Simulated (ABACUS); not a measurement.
**Geometry relaxation of W (part 2 of 2)**

The same run, continued: W (Im-3m, 1 atom in the cell); Kohn-Sham DFT of a periodic cell, PBE, PseudoDojo NC SR 0.5 PBE stringent, no spin polarisation (ABACUS 3.10.1); cutoff 1360.57 eV, 11×11×11 k-mesh, fermi-dirac of 0.05 eV. The structure derives from an entry of the Crystallography Open Database. The settings are looser than a standard set-up, so the numbers are not reference values.

Geometry of the input (Å; fractional positions):
```
-1.5823  1.5823  1.5823
1.5823  -1.5823  1.5823
1.5823  1.5823  -1.5823
W  0.0000  0.0000  0.0000
```

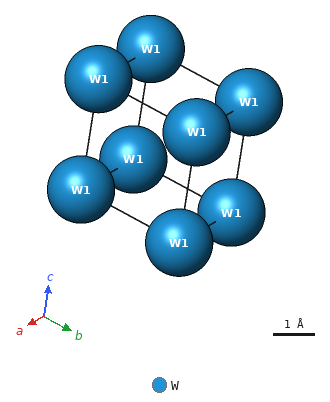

Figure 1. The geometry at step 1 of the log (spheres-only view of the cell of the calculation, seen slightly off an axis; atoms are numbered from 1 in the order of the input).

What the program printed, continued:
```
 SETUP K-POINTS
                                    nspin = 1
                   Input type of k points = Monkhorst-Pack(Gamma)
                                   nkstot = 1331
                       right hand lattice = 1
(for reciprocal lattice: )
                             BRAVAIS TYPE = 3
                     BRAVAIS LATTICE NAME = 03. Cubic F (face-centered)
                                    ibrav = 3
                       right hand lattice = 1
(for k-lattice: )
                             BRAVAIS TYPE = 3
                     BRAVAIS LATTICE NAME = 03. Cubic F (face-centered)
                                    ibrav = 3
                       right hand lattice = 1
                        ROTATION MATRICES = 48
                               nkstot_ibz = 56
K-POINTS REDUCTION ACCORDING TO SYMMETRY
     IBZ    DIRECT_X    DIRECT_Y    DIRECT_Z  WEIGHT  ibz2bz
       1  0.00000000  0.00000000  0.00000000  0.0008       0
       2 -0.09090909  0.09090909  0.00000000  0.0090       1
       3 -0.18181818  0.18181818  0.00000000  0.0090       2
       4 -0.27272727  0.27272727  0.00000000  0.0090       3
       5 -0.36363636  0.36363636  0.00000000  0.0090       4
       6 -0.45454545  0.45454545  0.00000000  0.0090       5
       7 -0.18181818  0.09090909  0.09090909  0.0180      12
       8 -0.09090909 -0.18181818  0.27272727  0.0361      13
       9 -0.09090909  0.36363636 -0.27272727  0.0361      14
      10 -0.45454545  0.09090909  0.36363636  0.0361      15
      11  0.45454545  0.45454545  0.09090909  0.0180      16
      12 -0.18181818 -0.18181818  0.36363636  0.0180      24
      13 -0.45454545  0.27272727  0.18181818  0.0361      25
      14  0.45454545  0.36363636  0.18181818  0.0361      26
      15  0.45454545  0.27272727  0.27272727  0.0180      36
      16  0.36363636  0.36363636  0.27272727  0.0180      37
      17 -0.09090909 -0.09090909  0.27272727  0.0060     133
      18 -0.09090909 -0.18181818  0.36363636  0.0180     134
      19 -0.09090909  0.45454545 -0.27272727  0.0180     135
      20  0.45454545  0.36363636  0.09090909  0.0180     136
      21 -0.09090909  0.09090909  0.09090909  0.0045     142
      22 -0.18181818 -0.18181818  0.45454545  0.0180     145
      23  0.45454545  0.27272727  0.18181818  0.0361     146
      24  0.36363636  0.36363636  0.18181818  0.0180     147
      25 -0.18181818  0.09090909  0.18181818  0.0180     152
      26  0.36363636  0.27272727  0.27272727  0.0180     157
      27 -0.27272727  0.27272727  0.09090909  0.0180     162
      28 -0.27272727  0.18181818  0.18181818  0.0180     163
      29 -0.36363636  0.09090909  0.36363636  0.0180     172
      30 -0.36363636  0.27272727  0.18181818  0.0361     173
[... 26 further k points ...]

                               nkstot now = 56
[... K-POINTS DIRECT COORDINATES: 56 rows ...]

           k-point number in this process = 56
       minimum distributed K point number = 56
[... stars of the k points ...]

[... K-POINTS CARTESIAN COORDINATES: 56 rows ...]

[... K-POINTS DIRECT COORDINATES: 56 rows ...]

 SETUP PLANE WAVES FOR WAVE FUNCTIONS
     energy cutoff for wavefunc (unit:Ry) = 100
              fft grid for wave functions = [ 36, 36, 36 ]
                    number of plane waves = 2899
                         number of sticks = 277

 PARALLEL PW FOR WAVE FUNCTIONS
     PROC   COLUMNS(POT)             PW
        1             70            726
        2             69            724
        3             69            724
        4             69            725
 --------------- sum -------------------
        4            277           2899

 SET NONLOCAL PSEUDOPOTENTIAL PROJECTORS
 max number of nonlocal projetors among all species is 8

 -------------------------------------------
 SELF-CONSISTENT
 -------------------------------------------

 SETUP SEARCHING RADIUS FOR PROGRAM TO SEARCH ADJACENT ATOMS
                  longest orb rcut (Bohr) = 7
   longest nonlocal projector rcut (Bohr) = 2.06
                     search radius (Bohr) = 18.1
              searching radius is (Bohr)) = 18.1
         searching radius unit is (Bohr)) = 1.89
                         PeriodicBoundary = 1
                        Radius(unit:lat0) = 9.59
                                   glayer = [ 6, 6, 6 ]
                             glayer_minus = [ 5, 5, 5 ]

Find the coordinate range of the input atom(unit:lat0).
                                  min_tau = [ -23.7, -23.7, -23.7 ]
                                  max_tau = [ 23.7, 23.7, 23.7 ]
                                BoxNumber = [ 11, 11, 11 ]

 SETUP EXTENDED REAL SPACE GRID FOR GRID INTEGRATION
                          real space grid = [ 36, 36, 36 ]
                 big cell numbers in grid = [ 12, 12, 12 ]
             meshcell numbers in big cell = [ 3, 3, 3 ]
                        extended fft grid = [ 20, 20, 20 ]
                dimension of extened grid = [ 53, 53, 53 ]
                            UnitCellTotal = 125
              Atom number in sub-FFT-grid = 1
    Local orbitals number in sub-FFT-grid = 10
                                ParaV.nnr = 3725
                                 init_chg = atomic

 LCAO ALGORITHM --------------- ION=   1  ELEC=   1--------------------------------

 Density error is 0.0288600877888
----------------------------------------------------------
     Energy           Rydberg                 eV
----------------------------------------------------------
 E_KohnSham     -151.5677627363      -2062.1852063260
 E_Harris       -151.2601119090      -2057.9994020795
 E_Fermi        1.7428748012         23.7130281974
----------------------------------------------------------

 LCAO ALGORITHM --------------- ION=   1  ELEC=   2--------------------------------

 Density error is 0.00923408984043
----------------------------------------------------------
     Energy           Rydberg                 eV
----------------------------------------------------------
 E_KohnSham     -151.5675591179      -2062.1824359551
 E_Harris       -151.4630132362      -2060.7600162613
 E_Fermi        1.7543857070         23.8696421043
----------------------------------------------------------

 LCAO ALGORITHM --------------- ION=   1  ELEC=   3--------------------------------

 Density error is 0.000318956962503
----------------------------------------------------------
     Energy           Rydberg                 eV
----------------------------------------------------------
 E_KohnSham     -151.5675718469      -2062.1826091426
 E_Harris       -151.5628791252      -2062.1187613880
 E_Fermi        1.7600488310         23.9466928600
----------------------------------------------------------

 LCAO ALGORITHM --------------- ION=   1  ELEC=   4--------------------------------

 Density error is 5.97877872855e-06
----------------------------------------------------------
     Energy           Rydberg                 eV
----------------------------------------------------------
 E_KohnSham     -151.5675718727      -2062.1826094937
 E_Harris       -151.5675913722      -2062.1828747978
 E_Fermi        1.7602933212         23.9500193194
----------------------------------------------------------

 LCAO ALGORITHM --------------- ION=   1  ELEC=   5--------------------------------

 Density error is 1.48751587883e-06
----------------------------------------------------------
     Energy           Rydberg                 eV
----------------------------------------------------------
 E_KohnSham     -151.5675718727      -2062.1826094927
 E_Harris       -151.5675520240      -2062.1823394383
 E_Fermi        1.7602907858         23.9499848236
----------------------------------------------------------

 LCAO ALGORITHM --------------- ION=   1  ELEC=   6--------------------------------

 Density error is 6.0001608675e-08
----------------------------------------------------------
     Energy           Rydberg                 eV
----------------------------------------------------------
 E_KohnSham     -151.5675718728      -2062.1826094943
 E_KS(sigma->0) -151.5673888924      -2062.1801199185
 E_Harris       -151.5675721483      -2062.1826132435
 E_band         -4.7185676609        -64.1994065870
 E_one_elec     -15.9676682721       -217.2512722748
 E_Hartree      17.1983908367        233.9961118098
 E_xc           -33.4167678816       -454.6584519338
 E_Ewald        -119.3811605949      -1624.2640179439
 E_entropy(-TS) -0.0003659608        -0.0049791516
 E_descf        0.0000000000         0.0000000000
 E_exx          0.0000000000         0.0000000000
 E_Fermi        1.7602918930         23.9499998883
----------------------------------------------------------

 charge density convergence is achieved
 final etot is -2062.1826095 eV
 EFERMI = 23.949999888 eV

 STATE ENERGY(eV) AND OCCUPATIONS    NSPIN == 1
 1/56 kpoint (Cartesian) = 0.0000 0.0000 0.0000 (464 pws)
       1       -49.7132     0.00150263
       2       -13.5215     0.00150263
       3       -13.5215     0.00150263
       4       -13.5215     0.00150263
       5        13.0377     0.00150263
       6        22.1665     0.00150263
       7        22.1665     0.00150263
       8        22.1665     0.00150263
       9        25.8277    7.37274e-20
      10        25.8277    7.37274e-20

 2/56 kpoint (Cartesian) = 0.028753 -0.028753 0.0000 (452 pws)
       1       -49.7015      0.0180316
       2       -13.6443      0.0180316
       3       -13.5588      0.0180316
       4       -13.5221      0.0180316
       5        13.4400      0.0180316
       6        21.9178      0.0180316
       7        22.1086      0.0180316
       8        22.5968      0.0180316
       9        25.5172    4.39954e-16
      10        25.8607    4.57035e-19

 3/56 kpoint (Cartesian) = 0.057505 -0.057505 0.0000 (451 pws)
       1       -49.6701      0.0180316
       2       -13.9636      0.0180316
       3       -13.6571      0.0180316
       4       -13.5240      0.0180316
       5        14.5226      0.0180316
       6        21.2991      0.0180316
       7        21.8069      0.0180316
       8        23.8550      0.0156837
       9        25.1501    6.79981e-13
      10        25.9801    4.19463e-20

 4/56 kpoint (Cartesian) = 0.086258 -0.086258 0.0000 (447 pws)
       1       -49.6287      0.0180316
       2       -14.3603      0.0180316
       3       -13.7819      0.0180316
       4       -13.5264      0.0180316
       5        15.8474      0.0180316
       6        20.5788      0.0180316
       7        21.6605      0.0180316
       8        25.3282    1.92848e-14
       9        25.8068    1.34338e-18
      10        26.2087    4.33387e-22

 5/56 kpoint (Cartesian) = 0.11501 -0.11501 0.0000 (443 pws)
       1       -49.5906      0.0180316
       2       -14.6996      0.0180316
       3       -13.8924      0.0180316
       4       -13.5286      0.0180316
       5        16.5818      0.0180316
       6        19.9898      0.0180316
       7        23.4965      0.0180295
       8        25.9344    1.04552e-19
       9        26.4985    1.31755e-24
      10        28.0536    4.09795e-38

 6/56 kpoint (Cartesian) = 0.14376 -0.14376 0.0000 (444 pws)
       1       -49.5682      0.0180316
       2       -14.8709      0.0180316
       3       -13.9559      0.0180316
       4       -13.5300      0.0180316
       5        16.6247      0.0180316
       6        19.6671      0.0180316
       7        25.6331    4.33156e-17
       8        26.7111    1.87843e-26
       9        29.6973    2.16376e-52
      10        31.6111    5.16273e-69

[... levels at 50 further k points ...]

 correction force for each atom along direction 1 is -2.77499e-15
 correction force for each atom along direction 2 is 2.34638e-14
 correction force for each atom along direction 3 is -6.00876e-16
------------------------------------------------------------------------------------------
 TOTAL-FORCE (eV/Angstrom)
------------------------------------------------------------------------------------------
                        W1         0.0000000000         0.0000000000         0.0000000000
------------------------------------------------------------------------------------------

----------------------------------------------------------------
 TOTAL-STRESS (KBAR)
----------------------------------------------------------------
        -0.0133942471         0.0000000000         0.0000000000
         0.0000000000        -0.0133942471        -0.0000000000
         0.0000000000        -0.0000000000        -0.0133942471
----------------------------------------------------------------
 TOTAL-PRESSURE: -0.013394 KBAR

 --------------------------------------------
 !FINAL_ETOT_IS -2062.1826094942598502 eV
 --------------------------------------------
```

File opt.log:
```
      Step          Energy          fmax
BFGS:    0    -2062.182483        0.091573
BFGS:    1    -2062.182589        0.038540
BFGS:    2    -2062.182609        0.000132
```

File mulliken.txt:
```
 0
CALCULATE THE MULLIkEN ANALYSIS FOR EACH ATOM
 Total charge:	14
Decomposed Mulliken populations
0                              Zeta of W              Spin 1
s                                      0              2.0030
s                                      1              1.0362
SUM OVER M+Zeta                                       3.0393

pz                                     0              1.9984
px                                     0              1.9968
py                                     0              1.9981
SUM OVER M                                            5.9933
SUM OVER M+Zeta                                       5.9933

dz^2                                   0              0.8473
dxz                                    0              1.1654
dyz                                    0              1.0942
dx^2-y^2                               0              0.8005
dxy                                    0              1.0600
SUM OVER M                                            4.9675
SUM OVER M+Zeta                                       4.9675

SUM OVER M+Zeta+L                                    14.0000

Total Charge on atom:                  W             14.0000
```

Trajectory as extended XYZ (Å, eV, eV/Å), 3 frames, from step=0 to step=2:
```
1
Lattice="-1.5823 1.5823 1.5823 1.5823 -1.5823 1.5823 1.5823 1.5823 -1.5823" Properties=species:S:1:pos:R:3:forces:R:3 step=0 energy=-2062.18248 pressure_GPa=-0.93
W     0.0000    0.0000    0.0000    0.0000   0.0000   0.0000
1
Lattice="-1.5803 1.5803 1.5803 1.5803 -1.5803 1.5803 1.5803 1.5803 -1.5803" Properties=species:S:1:pos:R:3:forces:R:3 step=1 energy=-2062.18259 pressure_GPa=0.39
W     0.0000    0.0000    0.0000    0.0000   0.0000   0.0000
1
Lattice="-1.5809 1.5809 1.5809 1.5809 -1.5809 1.5809 1.5809 1.5809 -1.5809" Properties=species:S:1:pos:R:3:forces:R:3 step=2 energy=-2062.18261 pressure_GPa=-0.00
W     0.0000    0.0000    0.0000    0.0000   0.0000   0.0000
```

Summary:

| quantity | value |
| --- | --- |
| outcome | converged |
| space group (tolerance 0.01 Å) | Im-3m (229) |
| electrons treated | 14 |
| free energy | −2062.1826 eV |
| Fermi energy | 23.950 eV |
| gap on the k-point mesh | none (metallic) |
| pressure | 0.00 GPa |
| final volume | 15.80 Å³ |
| largest force (length of the vector) at the end | under 0.001 eV/Å |
| final cell | a = 2.738 Å, b = 2.738 Å, c = 2.738 Å, α = 109.47°, β = 109.47°, γ = 109.47° |

The settings depart from the standard set-up of this series, which can bear on the numbers. Points of doubt noted for this run: home made orbitals. Spin–orbit coupling is left out, which matters for W.

Hardware: 4 MPI ranks of AMD EPYC 9R45 (Zen 5). The host was shared with other jobs.
